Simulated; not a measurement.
# Calculations on TiZn3

## 1. Relaxation

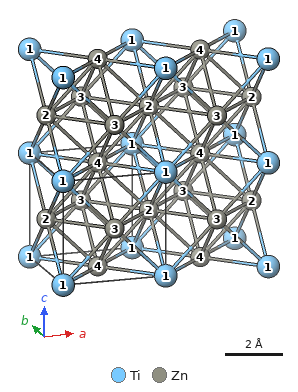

This is the input geometry for a relaxation of crystalline TiZn$_{3}$ (set up in Pm-3m). Style: ball-and-stick. Shown: the cell of the calculation, repeated 2 × 1 × 2 with one cell outlined, slightly off an axis.

Case: relaxed at 8 GPa.

The calculation used an electronic-structure code, DFT LDA, scalar-relativistic, plane waves, PAW.

Input
```yaml
crystal:
  lattice:
    - [3.8080470193, 0.0, 0.0]
    - [0.0, 3.8080470193, 0.0]
    - [0.0, 0.0, 3.8080470193]
  atoms:
    - { symbol: Ti, position: [0.0, 0.0, 0.0] }
    - { symbol: Zn, position: [0.0, 0.5, 0.5] }
    - { symbol: Zn, position: [0.5, 0.0, 0.5] }
    - { symbol: Zn, position: [0.5, 0.5, 0.0] }
basis:
  ecutwfc: 420
kpoints:
  mp_grid: { grid: [12, 12, 12] }
hamiltonian:
  xc: lda
scf:
  occupations: { method: fermi_dirac, width: 0.15 }
output:
  forces: true
  stress: true
  eigenvalues: true
  write_density: true
  write_potential: true
  elf: true
  volumetric_format: npy
relax:
  adjacent_minimum: "off"
  f_tol: 0.001
  max_steps: 60
  cell: { stress_tol: 0.02, p_target: 8.0 }
```

Launched with:
```bash
dft run input.yaml --threads 1 --pin off --max-ram 3072MiB --backend cpu --events-out ev --progress --plain --runs-dir out
```

### Predict the outcome.

No atom moves by more than 0.005 Å relative to the cell. Cell: a = b = c 3.808 → 3.738 Å (−1.8 %). Volume −5.4 %. Near-neighbour distances that change, for instance: Ti1–Zn2 2.693 → 2.643 Å, Zn2–Zn3 2.693 → 2.643 Å. The space group stays Pm-3m (No. 221). Over 4 accepted moves (6 points after the start) the energy rises by 17.8 meV per atom. With the target pressure of 8 GPa, the enthalpy E + pV changes by −19.7 meV per atom. All forces vanish by symmetry, so only the cell relaxes. Pressure: 0.00 GPa at the start and 8.00 GPa at the end. At 2 points the geometry stayed and the basis and grid were re-selected for the new cell (energy shift of 0.3 meV per atom at most each time). Cost: 66 s on 1 thread of Arm Neoverse V1 (shared host), peak memory 0.41 GiB.

The end point in the same view:

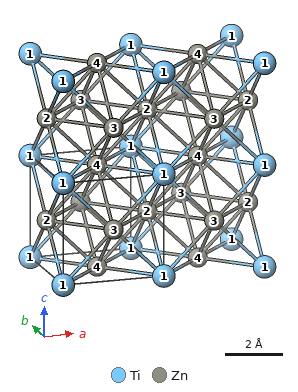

## 2. Relaxation

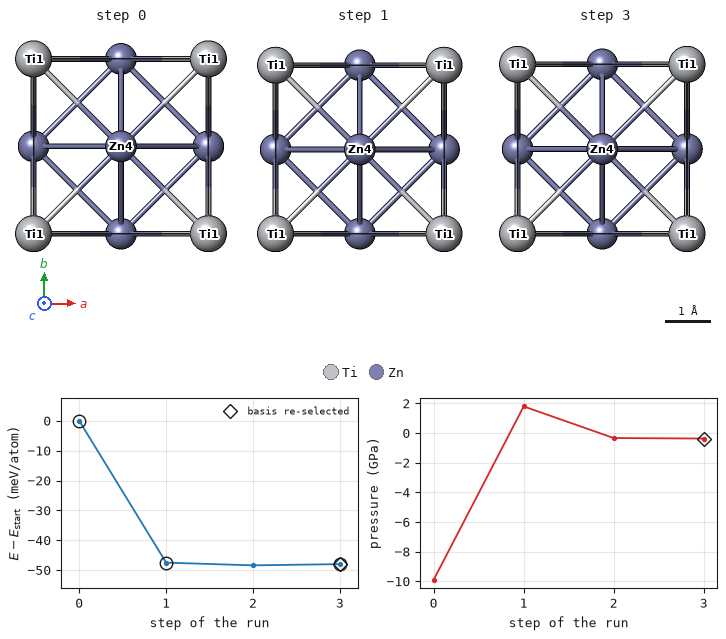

Frames of a relaxation of a crystal of TiZn3 (set up in Pm-3m) (coarse preliminary run), marked on the history of the run. Style: ball-and-stick. Shown: the cell of the calculation, along the c axis.

Level of theory: DFT LDA, scalar-relativistic, plane waves, PAW. Settings: plane-wave cutoff 420 eV; k-point mesh 6 × 6 × 6; occupations gaussian; smearing width 0.1 eV; no spin polarisation; cell and atoms relaxed; force threshold 0.05 eV/Å; at most 80 steps.

**What happens along the run?**

Over 2 accepted moves (3 points after the start) the energy falls by 48.0 meV per atom. All forces vanish by symmetry, so only the cell relaxes. The pressure goes from −9.89 to −0.37 GPa. The SCF was repeated once at an unchanged geometry on a basis and grid sized afresh for the cell, which shifted the energy by 0.4 meV per atom at most. No atom moves by more than 0.005 Å relative to the cell. The volume changes by −9.1 %, with a = b = c 3.932 → 3.810 Å (−3.1 %). Near-neighbour distances that change, for instance: Ti–Zn 2.780 → 2.694 Å, Zn–Zn 2.780 → 2.694 Å. The space group stays Pm-3m (No. 221). From step 0 to 1: volume −10.5 %, energy −47.5 meV per atom. From step 1 to 3: volume +1.7 %, energy −0.5 meV per atom.

```csv
step,"E − E(0), meV/atom","pressure, GPa","volume, Å³/atom",note
0,0.00,-9.89,15.200,
1,-47.47,1.80,13.597,
2,-48.38,-0.33,13.821,
3,-47.98,-0.37,13.821,"same geometry, new basis"
```

## 3. A change

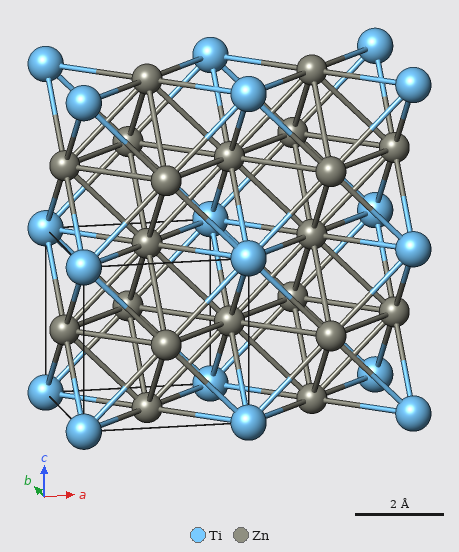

The starting point is crystalline TiZn₃ (set up in Pm-3m). Style: ball-and-stick. Shown: the cell of the calculation, repeated 2 × 1 × 2 with one cell outlined, slightly off an axis.

The calculation used an electronic-structure code, DFT r2SCAN, scalar-relativistic, plane waves, PAW. Settings: plane-wave cutoff 500 eV; k-point mesh 10 × 10 × 10; occupations gaussian; smearing width 0.1 eV; no spin polarisation.

The variant: All lengths are scaled by −4.2 % (volume −12.0 %), the atoms keeping their fractional coordinates. No relaxation follows.

Input
```yaml
crystal:
  lattice:
    - [3.7168030191, 0.0, 0.0]
    - [0.0, 3.7168030191, 0.0]
    - [0.0, 0.0, 3.7168030191]
  atoms:
    - { symbol: Ti, position: [0.0, 0.0, 0.0] }
    - { symbol: Zn, position: [0.0, 0.5, 0.5] }
    - { symbol: Zn, position: [0.5, 0.0, 0.5] }
    - { symbol: Zn, position: [0.5, 0.5, 0.0] }
basis:
  ecutwfc: 500
kpoints:
  mp_grid: { grid: [10, 10, 10] }
hamiltonian:
  xc: r2scan
scf:
  occupations: { method: gaussian, width: 0.1 }
output:
  forces: true
  stress: true
  eigenvalues: true
```

Launched with:
```bash
dft run input.yaml --threads 1 --pin off --max-ram 2560MiB --backend cpu --events-out ev --progress --plain --runs-dir out
```

**What does the calculation give for the changed structure?**

Near-neighbour distances before and after: Ti–Zn 2.743 → 2.628 Å, Zn–Zn 2.743 → 2.628 Å. The space group stays Pm-3m (No. 221). It costs 93.1 meV per atom. The pressure goes from 0.0 to 19.2 GPa. All forces vanish by symmetry.

Drawn alike, the variant:

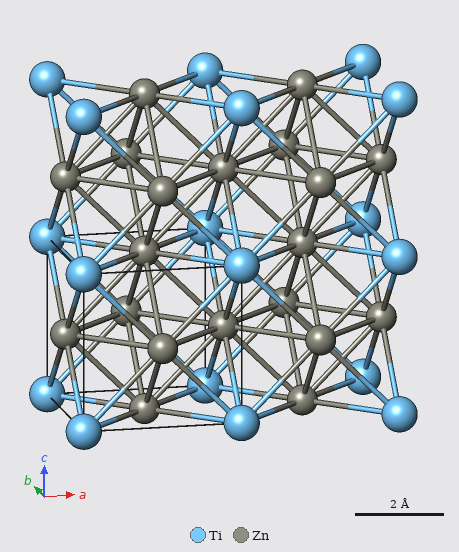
